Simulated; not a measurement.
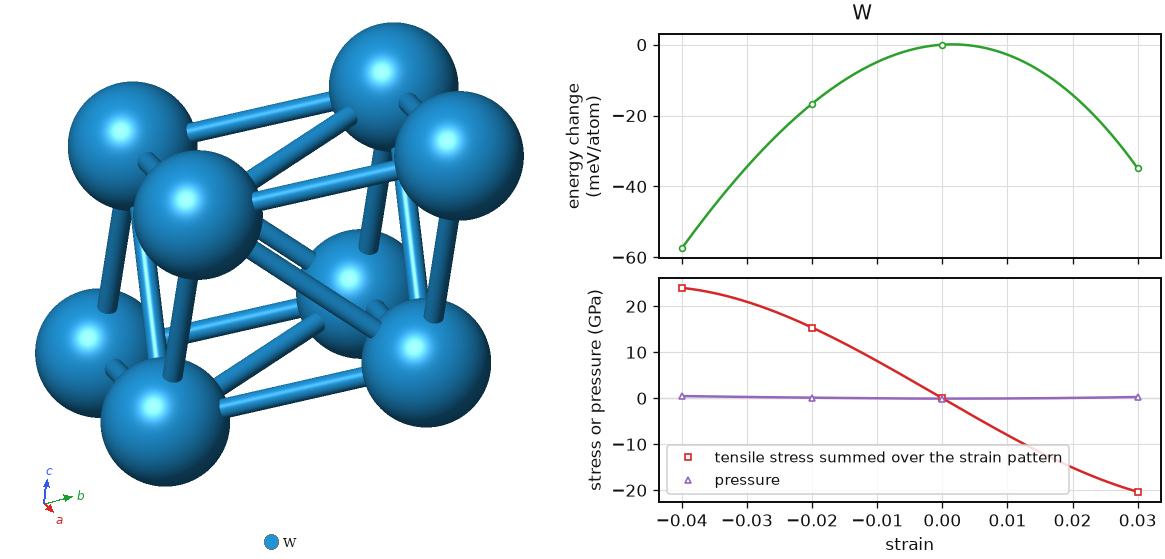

How it was computed, with an electronic-structure code: homogeneous strain of a crystal along one Voigt pattern with engineering shear, fractional coordinates fixed, by plane-wave density functional theory with PAW datasets, free energies less that of the undisturbed cell, pressure positive in compression; scalar-relativistic. Level: r2SCAN, no spin polarisation.

- wave cutoff: 500 eV
- k mesh: 26×26×26
- occupations: Gaussian
- smearing width: 0.15 eV
- k shift: (0, 0, 0) (mesh steps)
- start: relaxed
- strain pattern: (1, -1, 0, 0, 0, 0) (xx yy zz yz xz xy with engineering shear)

The given structure:
```yaml
crystal:
  lattice:
    - [0.00000, 2.00858, 2.00858]
    - [2.00858, 0.00000, 2.00858]
    - [2.00858, 2.00858, 0.00000]
  atoms:
    - { symbol: W, position: [0.00000, 0.00000, 0.00000] }
```

Figure. Energy change, tensile stress summed over the strain pattern and pressure against strain for W, space group Fm-3m (No. 225). The cell is drawn beside the plot.

The energy falls on both sides, so the starting structure is a maximum along this path and is unstable to this distortion. The energy change is −57.45 meV/atom at strain −0.04 and −34.90 meV/atom at 0.03; the lowest computed point is at strain −0.04 (−57.45 meV/atom), at the edge of the range, so the minimum may lie beyond it; the curve passes over a maximum at 0.00 (0.00 meV/atom). The tensile stress summed over the strain pattern falls from 24.0 GPa at strain −0.04 to −20.3 GPa at 0.03, and changes sign near 0.00. The pressure goes from 0.471 GPa at strain −0.04 to 0.275 GPa at 0.03, not monotonically, with a low of −0.084 GPa at 0.00, and changes sign near −0.01 and 0.01.

Run times: 4 of the runs behind this (r2SCAN single point) took 5.3 to 32 s of wall time each, on one thread of Intel Xeon 6975P-C (Granite Rapids). Launch command: `dft run input.yaml --threads 1 --pin off --max-ram 2560MiB --backend cpu --events-out ev --progress --plain --runs-dir out`. The hosts were shared with other jobs. The program was a development build.
